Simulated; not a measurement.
# NaGdSe2 (R-3m): notebook

The runs below take NaGdSe2 through single point, equation of state, with LDA.

Program: an electronic-structure code. These are calculated values, not measurements. Logs are shortened: lines on timing, memory, paths and dates and some standing lists are left out, and cuts for length are marked.

## (1) The structure

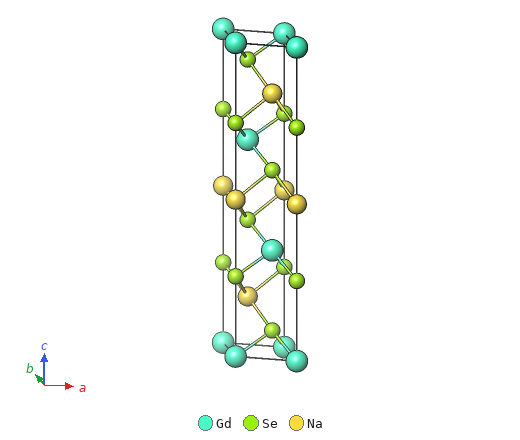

The structure, seen slightly off an axis (gadolinium teal, selenium green, sodium yellow).

The cell comes from a database or a generator and needn't be the stable form of this composition.

## (2) Single point, LDA, collinear spin, ferromagnetic start, 24.47 Å³/atom (volume scaled by 0.94)

Contents of input.yaml:

```yaml
crystal:
  lattice:
    - [2.0427836009, 1.1794016619, 6.7712374897]
    - [-2.0427836009, 1.1794016619, 6.7712374897]
    - [0.0, -2.3588033238, 6.7712374897]
  atoms:
    - { symbol: Gd, position: [0.0, 0.0, 0.0], spin: 7.0 }
    - { symbol: Se, position: [0.25546619, 0.25546619, 0.25546619] }
    - { symbol: Se, position: [0.74453381, 0.74453381, 0.74453381] }
    - { symbol: Na, position: [0.5, 0.5, 0.5] }
hamiltonian:
  xc: lda
  pseudopotentials: { kind: paw }
magnetization:
  spin_polarized: true
kpoints:
  mp_grid: { grid: [8, 8, 8] }
scf:
  occupations: { method: fermi_dirac, width: 0.05 }
output:
  forces: true
  stress: true
  eigenvalues: true
  write_density: true
  write_potential: true
  elf: true
  volumetric_format: npy
```

Potentials or basis: built-in PAW.

On the command line:

```console
> dft run input.yaml --threads 2 --pin off --max-ram 5632MiB --backend cpu --events-out ev --progress --plain --runs-dir out
```

What it wrote:

```text
Warning: RAYON_NUM_THREADS=2 ignored (pool sized by the plan → 2); use --threads N
basis.fft_grid_basis auto: the FFT boxes are laid along the combinations [[1, -1, 0], [0, 1, 0], [0, -1, 1]] of the cell's own vectors, 4.086, 7.170 and 4.086 Å long. The dense box has 30×48×30 points. Along the cell's own vectors, as sized, it would have 48×48×48, 2.56 times as many. Of the 12 symmetry operations that the crystal satisfies within crystal.symmetry.tolerance (time reversal apart; of a slab, those that keep its plane) the dense box along the cell's own vectors carries 12, and the one as laid loses 8 of those. basis.fft_grid_basis: typed keeps the cell's own vectors: state it where this run's energies or levels are differenced outside the engine with another run's, or held beside a run that keeps those vectors. Those combinations have planes normal to reciprocal vector 3, as the cell's own vectors have. Each planar average written beside output.write_density, output.write_potential has a row for each plane of the box: 30. The volumetric files lie along those combinations, not along the cell's own vectors: a cube or XSF file states them, and fields.json those of NumPy files.
Engine: dft, x86_64-unknown-linux-gnu
Pseudopotentials: kind: paw
Pseudopotential: Gd, paw, valence charge 18, recommended cutoff 420 eV (normal), Gd.paw
Pseudopotential: Se, paw, valence charge 16, recommended cutoff 420 eV (normal), Se.paw
Pseudopotential: Na, paw, valence charge 9, recommended cutoff 420 eV (normal), Na.paw
Functional definition: SPW92
  exchange = slater_x
  correlation = pw_c
Crystal: 4 atoms, lattice volume = 97.882 Å³
Basis set: ecut = 420 eV, 1901 PW (Γ), FFT grids on a1−a2, a2, −a2+a3
Bands: 40, of which v1, the nominal top of the filled ones, is band 30 counted from 1 (29 counted from 0)
Symmetry: 12 space group operations
Space group: R-3m (ITA 166), of the structure as read, at distance tolerance 4.6e-5 Å
Magnetic group: BNS 166.97 (UNI 1327), of the structure as read, at distance tolerance 4.6e-5 Å
k-points: 65 of 512
Non-local potential: Gd, projectors of the file, l = 0: 3, l = 1: 2, l = 2: 2, l = 3: 3
Non-local potential: Se, projectors of the file, l = 0: 2, l = 1: 2, l = 2: 3, l = 3: 1
Non-local potential: Na, projectors of the file, l = 0: 3, l = 1: 2, l = 2: 1
PAW form: soft (Blöchl's): semilocal exchange-correlation on the pseudo side does not see the compensation charge
PAW frozen core: Gd, regenerated for the run's functional, and the local potential with it (the file was generated under x = pbe(κ = 0.804, μ = 0.2195149727645171), c = pbe(β = 0.06672455060314922))
PAW frozen core: Se, regenerated for the run's functional, and the local potential with it (the file was generated under x = pbe(κ = 0.804, μ = 0.2195149727645171), c = pbe(β = 0.06672455060314922))
PAW frozen core: Na, regenerated for the run's functional, and the local potential with it (the file was generated under x = pbe(κ = 0.804, μ = 0.2195149727645171), c = pbe(β = 0.06672455060314922))
PAW one-centre angular grid: Gd, 590 points (default); XC on 64 Gauss nodes
PAW one-centre angular grid: Se, 590 points (default); XC on 64 Gauss nodes
PAW one-centre angular grid: Na, 110 points (default); XC on 64 Gauss nodes
Initial density: superposition of atomic densities (chi_scale 0.1, normalization cell, long waves kept (reshape's long-wave potential 0.02 eV rms))
Starting moments: Σ|m| = 7 μB on 1 of 4 sites
Initial wavefunctions: pseudopotential atomic-orbital guess
Functional: x = slater, c = lda
SCF iter   1: F=—  HF=-21369.552496 eV  |F-HF|=—  |Δ(HF+E_count)|=         —  Δρ=4.15e-2 (↑4.15e-2 ↓3.68e-2)  dr2=1.31e1  dr2_m=2.73e-2  M=6.817 μB ∫|m|=6.829 μB  β_m=0.30  ethr=3.10e-3  ⟨swp⟩=6.1  Hψ=21813  notcnv=0  defer=2
Mixer restart at iter 1: flushing history
preconditioner: auto → Kerker (q_TF=auto, 2.508 Å⁻¹)  [metal: Δε(μ)=0.056 eV  Ē_g=7.206 eV  σ=0.050 eV  W_gap=0.27  n_scr=28 (ndim 8)  ℏωp=18.0 eV  f_vac=0.000  D(μ)=2.17/eV (n_scr^D=16)]
spin=Collinear: Kerker preconditioning applied to the charge; magnetization (m = ρ↑ − ρ↓) channel mixes plain (no charge-response kernel on spin).
SCF iter   2: F=—  HF=-21367.860978 eV  |F-HF|=—  |Δ(HF+E_count)|=    1.69e0  Δρ=2.40e-2 (↑2.40e-2 ↓2.14e-2)  dr2=4.60e0  dr2_m=2.45e-2  M=6.917 μB ∫|m|=6.920 μB  β_m=0.42  ethr=3.10e-3  ⟨swp⟩=3.1  Hψ=9936  notcnv=0  defer=260
SCF iter   3: F=—  HF=-21366.812046 eV  |F-HF|=—  |Δ(HF+E_count)|=    1.05e0  Δρ=1.11e-2 (↑1.11e-2 ↓1.01e-2)  dr2=8.82e-1  dr2_m=2.00e-2  M=6.984 μB ∫|m|=6.988 μB  β_m=0.50  ethr=3.10e-3  ⟨swp⟩=3.3  Hψ=8585  notcnv=0  defer=282
SCF iter   4: F=—  HF=-21366.637975 eV  |F-HF|=—  |Δ(HF+E_count)|=   1.74e-1  Δρ=8.20e-3 (↑3.43e-3 ↓8.20e-3)  dr2=9.28e-2  dr2_m=1.45e-2  M=7.000 μB ∫|m|=7.003 μB  β_m=0.75  ethr=1.49e-3  ⟨swp⟩=3.1  Hψ=8564  notcnv=0  defer=288
SCF iter   5: F=—  HF=-21366.849481 eV  |F-HF|=—  |Δ(HF+E_count)|=   2.12e-1  Δρ=4.30e-3 (↑1.78e-3 ↓4.30e-3)  dr2=3.46e-2  dr2_m=5.33e-3  M=7.000 μB ∫|m|=7.016 μB  β_m=0.76  ethr=1.57e-4  ⟨swp⟩=2.9  Hψ=10557  notcnv=0  defer=288
SCF iter   6: F=—  HF=-21366.841609 eV  |F-HF|=—  |Δ(HF+E_count)|=   7.87e-3  Δρ=9.68e-4 (↑9.63e-4 ↓9.68e-4)  dr2=3.73e-3  dr2_m=5.00e-5  M=7.000 μB ∫|m|=7.043 μB  β_m=0.77  ethr=5.86e-5  ⟨swp⟩=2.5  Hψ=10656  notcnv=0  defer=283
SCF iter   7: F=—  HF=-21366.843707 eV  |F-HF|=—  |Δ(HF+E_count)|=   2.10e-3  Δρ=3.98e-4 (↑3.98e-4 ↓3.79e-4)  dr2=7.66e-4  dr2_m=1.79e-5  M=7.000 μB ∫|m|=7.032 μB  β_m=0.86  ethr=6.33e-6  ⟨swp⟩=2.0  Hψ=9370  notcnv=0  defer=283
SCF iter   8: F=—  HF=-21366.843624 eV  |F-HF|=—  |Δ(HF+E_count)|=   8.30e-5  Δρ=1.41e-4 (↑1.31e-4 ↓1.41e-4)  dr2=1.42e-4  dr2_m=3.95e-7  M=7.000 μB ∫|m|=7.030 μB  β_m=0.93  ethr=1.30e-6  ⟨swp⟩=2.5  Hψ=9068  notcnv=0  defer=283
SCF iter   9: F=—  HF=-21366.843594 eV  |F-HF|=—  |Δ(HF+E_count)|=   3.03e-5  Δρ=7.56e-5 (↑4.53e-5 ↓7.56e-5)  dr2=2.51e-5  dr2_m=1.07e-6  M=7.000 μB ∫|m|=7.030 μB  β_m=0.97  ethr=2.40e-7  ⟨swp⟩=2.0  Hψ=9025  notcnv=0  defer=283
SCF iter  10: F=—  HF=-21366.843602 eV  |F-HF|=—  |Δ(HF+E_count)|=   7.39e-6  Δρ=4.50e-5 (↑4.50e-5 ↓2.22e-5)  dr2=5.88e-6  dr2_m=2.16e-7  M=7.000 μB ∫|m|=7.030 μB  β_m=0.81  ethr=4.26e-8  ⟨swp⟩=2.1  Hψ=8682  notcnv=0  defer=283
SCF iter  11: F=—  HF=-21366.843597 eV  |F-HF|=—  |Δ(HF+E_count)|=   4.41e-6  Δρ=1.13e-5 (↑9.90e-6 ↓1.13e-5)  dr2=8.76e-7  dr2_m=1.62e-8  M=7.000 μB ∫|m|=7.030 μB  β_m=0.90  ethr=9.96e-9  ⟨swp⟩=2.1  Hψ=7368  notcnv=0  defer=283
SCF iter  12: F=—  HF=-21366.843597 eV  |F-HF|=—  |Δ(HF+E_count)|=   4.58e-8  Δρ=8.18e-6 (↑4.22e-6 ↓8.18e-6)  dr2=3.25e-7  dr2_m=6.64e-9  M=7.000 μB ∫|m|=7.030 μB  β_m=0.95  ethr=1.48e-9  ⟨swp⟩=2.0  Hψ=7540  notcnv=0  defer=283
SCF iter  13: F=-21366.843597 eV  HF=-21366.843597 eV  |F-HF|=1.33e-8  |Δ(HF+E_count)|=   7.07e-8  Δρ=1.89e-6 (↑1.38e-6 ↓1.89e-6)  dr2=1.83e-8  dr2_m=2.46e-10  M=7.000 μB ∫|m|=7.030 μB  ethr=1.69e-10  ⟨swp⟩=14.3  Hψ=36029  notcnv=0
SCF 1 converged in 13 iterations: F = -21366.843597 eV  dr2 = 1.83e-8
SCF converged after 13 iterations
Magnetization: 7.0000 μB (33.0000 up, 26.0000 down)
Absolute magnetization: 7.0298 μB (∫|ρ↑−ρ↓|, with the PAW one-centre terms)
Spin contamination: 0.0105 ħ² per cell (⟨S²⟩ above its minimum at these occupations)
Per-site moments (μB) at R_I (Å): [(6.884906197258236, 1.171525552855405), (-0.00042274719155264946, 1.1715255528554054), (-0.000422747191552642, 1.171525552855405), (-0.0009285396394390016, 1.2249111390444098)]
Free energy (F): -21366.843597 eV
Harris-Foulkes:  -21366.843597 eV  (|F-HF|=1.33e-8)
Internal energy: -21366.843596 eV  (E = F + TS)
E sigma→0 (E₀):  -21366.843597 eV
Entropy (-TS):   -0.000001 eV (-0.000 meV/atom)
Fermi energy:    8.569885 eV
--- Per-component energies (eV) ---
  E_band       = -994.341762
  E_kinetic    = 766.832374
  E_local      = -8434.771706  (includes V_loc(G=0)·N_el)
  E_nonlocal   = -766.093347
  E_hartree    = 3831.997626
  E_xc         = -479.742548
  E_vxc        = -503.107789  (∫ρ·V_xc dr)
  E_paw        = -10144.250546  (= ΣΔE_a)
  E_vpaw       = 278.801857  (= ΣTr[D̂ρ^β])
  E_aug_tail   = -0.001215  (compensation charges beyond the density's cutoff)
  E_ewald      = -6146.668882
  E_core_change = 5.854648  (= ΣΔE_core)
  E_smearing   = -0.000001  (= −TS)
  E_closure    = 0.000000  (closes the sum)
  Σ components = -21366.843597   (vs F -21366.843597, Δ=0.00e0)
--- Forces (eV/Å), atoms counted from 1 ---
  atom   1  Gd    -0.00000000     0.00000000     0.00000000
  atom   2  Se    -0.00000000     0.00000000    -0.03678041
  atom   3  Se     0.00000000    -0.00000000     0.03678041
  atom   4  Na     0.00000000     0.00000000    -0.00000000
  max |Σ_I F_I| component: 2.10e-30 eV/Å
--- Stress (GPa, compression-positive) ---
       -0.069265       0.000000       0.000000
        0.000000      -0.069265       0.000000
        0.000000       0.000000      -0.249523
  P = ⅓ Tr σ = -0.1294 GPa (-1.294 kbar)
--- Band table (eV; the first three rows and the last of 130) ---
  k-point 0 ↑: bands = ["-42.3351", "-38.3316", "-38.3316", "-38.3316", "-38.3316", "-38.3261", "-38.3260", "-38.3244", "-38.3244", "-38.3243", "-38.3243", "-36.0679", "-14.8535", "-14.8439", "-14.8439", "-13.6312", "-13.4670", "-13.4670", "-4.2865", "-3.3712", "4.1964", "4.3713", "4.3713", "4.3863", "4.4240", "4.4552", "4.4552", "4.4956", "6.0847", "6.0847", "7.9445", "8.0716", "8.0716", "10.6824", "10.6824", "11.0826", "11.1449", "12.7080", "13.3160", "13.3160"]
[... 3 lines left out ...]
```

Run time: 13 s. Hardware: 2 threads of Intel Xeon 6975P-C (Granite Rapids), shared host; peak memory 0.71 GiB.

What came out:

| Item | Value |
| --- | --- |
| Free energy | -21366.8436 eV |
| Pressure | -0.1 GPa |
| Largest force | 0.037 eV/Å |
| Band gap on the k mesh | 1.22 eV, indirect (least direct gap 1.24 eV) |
| Net moment | 7.00 μB per cell |
| Absolute moment | 7.03 μB per cell |
| Site moments | Gd +6.88; Se -0.00; Na -0.00 μB |

Caveat: spin-orbit coupling is left out, which moves the levels of the heavy elements; without U or exact exchange the place of the open f shell is unreliable, which can spoil levels, moments and volumes.

## (3) Single point, LDA, collinear spin, ferromagnetic start, 24.99 Å³/atom (volume scaled by 0.96)

Edit input.yaml of step 2 so:

```diff
@@ -2,5 +2,5 @@
   lattice:
-    - [2.0427836009, 1.1794016619, 6.7712374897]
-    - [-2.0427836009, 1.1794016619, 6.7712374897]
-    - [0.0, -2.3588033238, 6.7712374897]
+    - [2.0571698749, 1.187707581, 6.8189238319]
+    - [-2.0571698749, 1.187707581, 6.8189238319]
+    - [0.0, -2.3754151621, 6.8189238319]
   atoms:
```

Potentials or basis: built-in PAW.

On the command line:

```console
> dft run input.yaml --threads 2 --pin off --max-ram 5632MiB --backend cpu --events-out ev --progress --plain --runs-dir out
```

It took 15 s on 2 threads of Intel Xeon 6975P-C (Granite Rapids), shared host; peak memory 0.71 GiB.

The run converged. Its results:

```
Free energy            : -21366.8341 eV
Pressure               : -1.3 GPa
Largest force          : 0.081 eV/Å
Band gap on the k mesh : 1.19 eV, indirect (least direct gap 1.21 eV)
Net moment             : 7.00 μB per cell
Absolute moment        : 7.03 μB per cell
Site moments           : Gd +6.89; Se -0.00; Na -0.00 μB
```

Caveat: spin-orbit coupling is left out, which moves the levels of the heavy elements; without U or exact exchange the place of the open f shell is unreliable, which can spoil levels, moments and volumes.

## (4) Single point, LDA, collinear spin, ferromagnetic start, 25.51 Å³/atom (volume scaled by 0.98)

Edit input.yaml of step 3 so:

```diff
@@ -2,5 +2,5 @@
   lattice:
-    - [2.0571698749, 1.187707581, 6.8189238319]
-    - [-2.0571698749, 1.187707581, 6.8189238319]
-    - [0.0, -2.3754151621, 6.8189238319]
+    - [2.0713577017, 1.1958989266, 6.8659523789]
+    - [-2.0713577017, 1.1958989266, 6.8659523789]
+    - [0.0, -2.3917978534, 6.8659523789]
   atoms:
@@ -23,5 +23 @@
   eigenvalues: true
-  write_density: true
-  write_potential: true
-  elf: true
-  volumetric_format: npy
```

On the command line:

```console
> dft run input.yaml --threads 2 --pin off --max-ram 5632MiB --backend cpu --events-out ev --progress --plain --runs-dir out
```

It took 13 s on 2 threads of Intel Xeon 6975P-C (Granite Rapids), shared host; peak memory 0.71 GiB.

The run converged. Its results:

```
Free energy            : -21366.8102 eV
Pressure               : -2.4 GPa
Largest force          : 0.191 eV/Å
Band gap on the k mesh : 1.16 eV, indirect (least direct gap 1.17 eV)
Net moment             : 7.00 μB per cell
Absolute moment        : 7.03 μB per cell
Site moments           : Gd +6.89; Se -0.00; Na -0.00 μB
```

Caveat: spin-orbit coupling is left out, which moves the levels of the heavy elements; without U or exact exchange the place of the open f shell is unreliable, which can spoil levels, moments and volumes.

## (5) Single point, LDA, collinear spin, ferromagnetic start, 26.03 Å³/atom

Edit input.yaml of step 4 so:

```diff
@@ -2,5 +2,5 @@
   lattice:
-    - [2.0713577017, 1.1958989266, 6.8659523789]
-    - [-2.0713577017, 1.1958989266, 6.8659523789]
-    - [0.0, -2.3917978534, 6.8659523789]
+    - [2.0853537864, 1.2039795699, 6.9123453563]
+    - [-2.0853537864, 1.2039795699, 6.9123453563]
+    - [0.0, -2.4079591399, 6.9123453563]
   atoms:
```

On the command line:

```console
> dft run input.yaml --threads 2 --pin off --max-ram 5632MiB --backend cpu --events-out ev --progress --plain --runs-dir out
```

Run time: 13 s. Hardware: 2 threads of Intel Xeon 6975P-C (Granite Rapids), shared host; peak memory 0.72 GiB.

Results (log left out):

- Free energy: -21366.7734 eV
- Pressure: -3.3 GPa
- Largest force: 0.292 eV/Å
- Band gap on the k mesh: 1.13 eV, indirect (least direct gap 1.14 eV)
- Net moment: 7.00 μB per cell
- Absolute moment: 7.03 μB per cell
- Site moments: Gd +6.89; Se -0.00; Na -0.00 μB

Caveat: spin-orbit coupling is left out, which moves the levels of the heavy elements; without U or exact exchange the place of the open f shell is unreliable, which can spoil levels, moments and volumes.

## (6) Single point, LDA, collinear spin, ferromagnetic start, 26.55 Å³/atom (volume scaled by 1.02)

Edit input.yaml of step 5 so:

```diff
@@ -2,5 +2,5 @@
   lattice:
-    - [2.0853537864, 1.2039795699, 6.9123453563]
-    - [-2.0853537864, 1.2039795699, 6.9123453563]
-    - [0.0, -2.4079591399, 6.9123453563]
+    - [2.0991644789, 1.2119531769, 6.958123812]
+    - [-2.0991644789, 1.2119531769, 6.958123812]
+    - [0.0, -2.4239063539, 6.958123812]
   atoms:
@@ -23 +23,5 @@
   eigenvalues: true
+  write_density: true
+  write_potential: true
+  elf: true
+  volumetric_format: npy
```

Potentials or basis: built-in PAW.

On the command line:

```console
> dft run input.yaml --threads 2 --pin off --max-ram 5632MiB --backend cpu --events-out ev --progress --plain --runs-dir out
```

It took 15 s on 2 threads of Intel Xeon 6975P-C (Granite Rapids), shared host; peak memory 0.7 GiB.

Results (log left out):

```
Free energy            : -21366.7250 eV
Pressure               : -4.1 GPa
Largest force          : 0.386 eV/Å
Band gap on the k mesh : 1.09 eV, indirect (least direct gap 1.10 eV)
Net moment             : 7.00 μB per cell
Absolute moment        : 7.03 μB per cell
Site moments           : Gd +6.90; Se +0.00; Na -0.00 μB
```

Caveat: spin-orbit coupling is left out, which moves the levels of the heavy elements; without U or exact exchange the place of the open f shell is unreliable, which can spoil levels, moments and volumes.

## (7) Single point, LDA, collinear spin, ferromagnetic start, 27.07 Å³/atom (volume scaled by 1.04)

Edit input.yaml of step 6 so:

```diff
@@ -2,5 +2,5 @@
   lattice:
-    - [2.0991644789, 1.2119531769, 6.958123812]
-    - [-2.0991644789, 1.2119531769, 6.958123812]
-    - [0.0, -2.4239063539, 6.958123812]
+    - [2.112795799, 1.2198232233, 7.0033077002]
+    - [-2.112795799, 1.2198232233, 7.0033077002]
+    - [0.0, -2.4396464466, 7.0033077002]
   atoms:
@@ -23,5 +23 @@
   eigenvalues: true
-  write_density: true
-  write_potential: true
-  elf: true
-  volumetric_format: npy
```

On the command line:

```console
> dft run input.yaml --threads 2 --pin off --max-ram 5632MiB --backend cpu --events-out ev --progress --plain --runs-dir out
```

Run time: 14 s. Hardware: 2 threads of Intel Xeon 6975P-C (Granite Rapids), shared host; peak memory 0.73 GiB.

Results (log left out):

* Free energy: -21366.6662 eV
* Pressure: -4.9 GPa
* Largest force: 0.474 eV/Å
* Band gap on the k mesh: 1.06 eV, indirect (least direct gap 1.07 eV)
* Net moment: 7.00 μB per cell
* Absolute moment: 7.03 μB per cell
* Site moments: Gd +6.90; Se +0.00; Na -0.00 μB

Caveat: spin-orbit coupling is left out, which moves the levels of the heavy elements; without U or exact exchange the place of the open f shell is unreliable, which can spoil levels, moments and volumes.

## (8) Single point, LDA, collinear spin, ferromagnetic start, 27.59 Å³/atom (volume scaled by 1.06)

Edit input.yaml of step 7 so:

```diff
@@ -2,5 +2,5 @@
   lattice:
-    - [2.112795799, 1.2198232233, 7.0033077002]
-    - [-2.112795799, 1.2198232233, 7.0033077002]
-    - [0.0, -2.4396464466, 7.0033077002]
+    - [2.1262534599, 1.2275930074, 7.0479159583]
+    - [-2.1262534599, 1.2275930074, 7.0479159583]
+    - [0.0, -2.4551860149, 7.0479159583]
   atoms:
```

On the command line:

```console
> dft run input.yaml --threads 2 --pin off --max-ram 5632MiB --backend cpu --events-out ev --progress --plain --runs-dir out
```

Wall time 14 s (2 threads of Intel Xeon 6975P-C (Granite Rapids), shared host); peak memory 0.73 GiB.

Results (log left out):

```
Free energy            : -21366.5982 eV
Pressure               : -5.6 GPa
Largest force          : 0.555 eV/Å
Band gap on the k mesh : 1.02 eV, indirect (least direct gap 1.03 eV)
Net moment             : 7.00 μB per cell
Absolute moment        : 7.02 μB per cell
Site moments           : Gd +6.90; Se +0.00; Na -0.00 μB
```

Caveat: spin-orbit coupling is left out, which moves the levels of the heavy elements; without U or exact exchange the place of the open f shell is unreliable, which can spoil levels, moments and volumes.

## (9) Equation of state, LDA, collinear spin, ferromagnetic start

Potentials or basis: built-in PAW.

No new run: the results of the series are fitted here.

What came out:

| Quantity | Value |
| --- | --- |
| Equilibrium volume | 24.42 Å³/atom (rough: see the caveat) |
| Bulk modulus at fixed shape and positions | 59 GPa (rough) |

Energy against volume, from the lowest point:
```csv
volume (Å³/atom),energy (meV/atom)
24.471,0.00
24.991,2.37
25.512,8.34
26.032,17.55
26.553,29.65
27.074,44.35
27.594,61.35
```

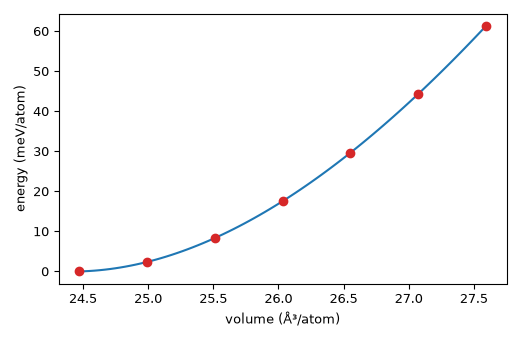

The points and the Birch-Murnaghan fit.

Caveat: the fit and the printed pressures may not fully agree, or the minimum may lie at the end of the range; the cell was scaled at fixed shape and fractional positions, which overstates the stiffness of a crystal with free parameters, most of all of layers and chains; spin-orbit coupling is left out, which moves the levels of the heavy elements; without U or exact exchange the place of the open f shell is unreliable, which can spoil levels, moments and volumes.
